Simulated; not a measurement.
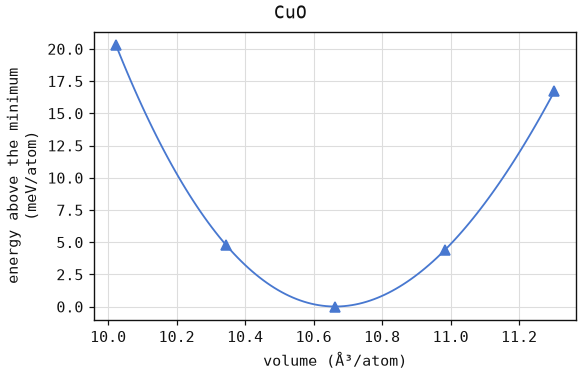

The plot gives the computed energy above the minimum against volume for CuO, space group Cccm (No. 66).

Structure:
```xyz
4
Lattice="2.0425 -2.0504 0.0000 2.0425 2.0504 0.0000 0.0000 0.0000 5.0923" Properties=species:S:1:pos:R:3 pbc="T T T"
Cu    1.0213    1.0252    0.0000
Cu    1.0213   -1.0252    2.5461
O     2.0425    0.0000    1.2731
O     2.0425    0.0000    3.8192
```

Computed with an electronic-structure code: third-order Birch-Murnaghan fit to density functional energies at scaled volumes of the given relaxed cell, shape and atoms relaxed at each volume (as far as symmetry leaves them free); energies count from the fitted minimum; plane waves with PAW datasets, Γ-centred k mesh. Level: PBEsol, no spin polarisation.

- wave cutoff: 420 eV
- k mesh: 14×14×8
- occupations: Gaussian
- smearing width: 0.1 eV

From this curve and the settings, what does the calculation give for the pressure at the same points?

The pressure falls from 10.73 GPa at volume 10.023 Å³/atom to −8.00 GPa at 11.303 Å³/atom, and changes sign near 10.66 Å³/atom.

| volume (Å³/atom) | pressure (GPa) |
| --- | --- |
| 10.023 | 10.73 |
| 10.343 | 5.00 |
| 10.663 | 0.00 |
| 10.983 | −4.31 |
| 11.303 | −8.00 |

Caveats: no spin polarisation, a magnetic state may lie lower.

Wall time of the runs with 4 atoms in the input, where recorded: PBEsol fixed-volume relaxation (4 runs), 59 to 63 s each on one thread of Intel Xeon Platinum 8488C (Sapphire Rapids); PBEsol cell relaxation, 2.5 min on one thread of Intel Xeon Platinum 8375C (Ice Lake). This isn't a like-for-like benchmark. The hosts were shared, and the program was a development build.
